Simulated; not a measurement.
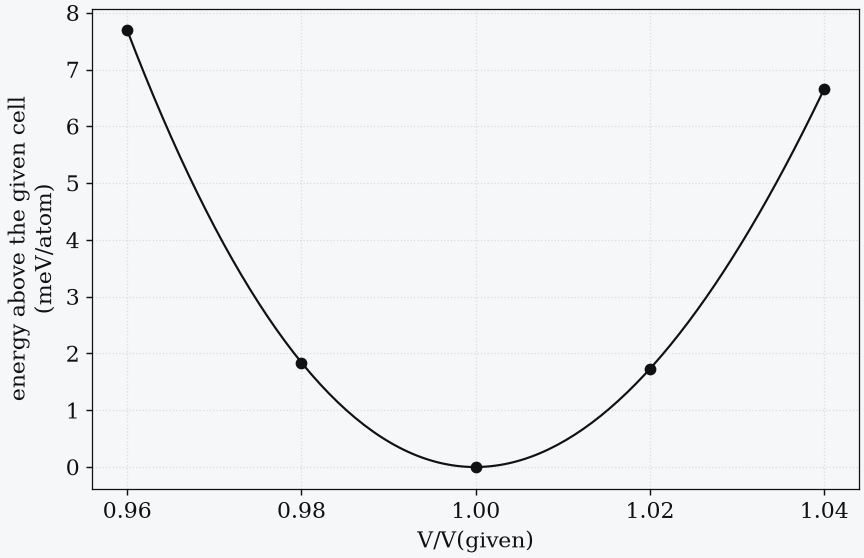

Plotted: energy above the given cell against V/V(given).

Method: plane-wave density functional theory, PAW datasets, Gaussian smearing 0.05 eV: equation of state, the given zero-pressure cell scaled in volume with shape and atoms relaxed (as far as symmetry leaves them free). Level: rPW86-PBE with rVV10, no spin polarisation. The state reached is without moments.

### For which of these solids was it computed?
A. ZrO₂, P4_2/nmc (No. 137), 11.7 Å³/atom
B. ZnS, F-43m (No. 216), 20.3 Å³/atom
C. SiS₂, Ibam (No. 72), 24.4 Å³/atom

B, ZnS: energy above the given cell from 0.00 meV/atom to 7.69 meV/atom. The others give: SiS₂, energy above the given cell from 0.00 meV/atom to 1.97 meV/atom; ZrO₂, energy above the given cell from 0.00 meV/atom to 10.54 meV/atom.

Timing: 15 of the runs behind this (inputs of 2 to 6 atoms) took 0.84 to 13 s of wall time each (median 8.1 s), on 4 threads of Arm Neoverse V1. The hosts were shared, and the program was a development build.
